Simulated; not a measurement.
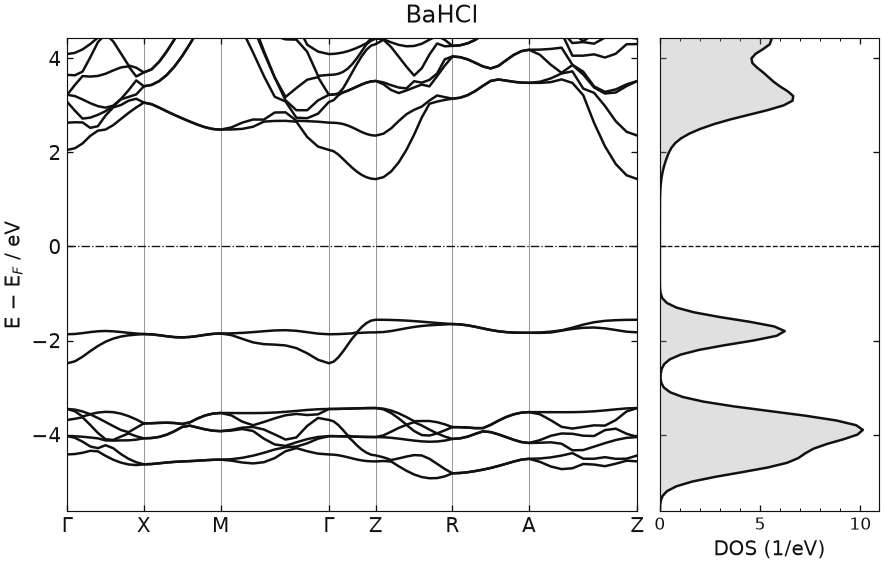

Band structure and density of states. Energies are counted from the Fermi level. The path runs straight from each named point to the next. The DOS curve is built from the levels of the k mesh with Gaussians 0.55 eV wide, which also blur the band edges; ripples of that width can come from the mesh.

Question: What lattice type does the k path imply?

Answer: A primitive tetragonal lattice: the path Γ–X–M–Γ–Z–R–A–Z runs through the special points of its Brillouin zone.

Structure: BaHCl, space group P4/nmm, 6 atoms in the cell; a = 4.408 Å, c = 7.202 Å (tetragonal axes).

Level of theory: LDA, all-electron LAPW, no spin polarisation, no spin-orbit coupling, 6×6×4 k mesh.

Question: What does the band structure say about the gap?

Answer: The material is gapped. The gap along this path is 2.99 eV and direct: both edges lie at Z. At R the top valence band lies only 0.09 eV lower.

Question: How many bands meet at the valence-band top?

Answer: The top valence level at Z is a single band, not degenerate (spin aside).

LDA, GGA and most meta-GGA functionals understate gaps. The cell is at −3 GPa in this functional.

Cost: the LDA band structure behind this (6 atoms in its input) took 20 s of wall time on 4 threads of Intel Xeon at 2.5 GHz (Skylake/Cascade Lake), with a peak memory of 0.47 GiB. Command: `dft run input.yaml --threads 4 --pin off --max-ram 12288MiB --backend cpu --events-out ev --progress --plain --runs-dir out`. The host was shared, and the program was a development build.
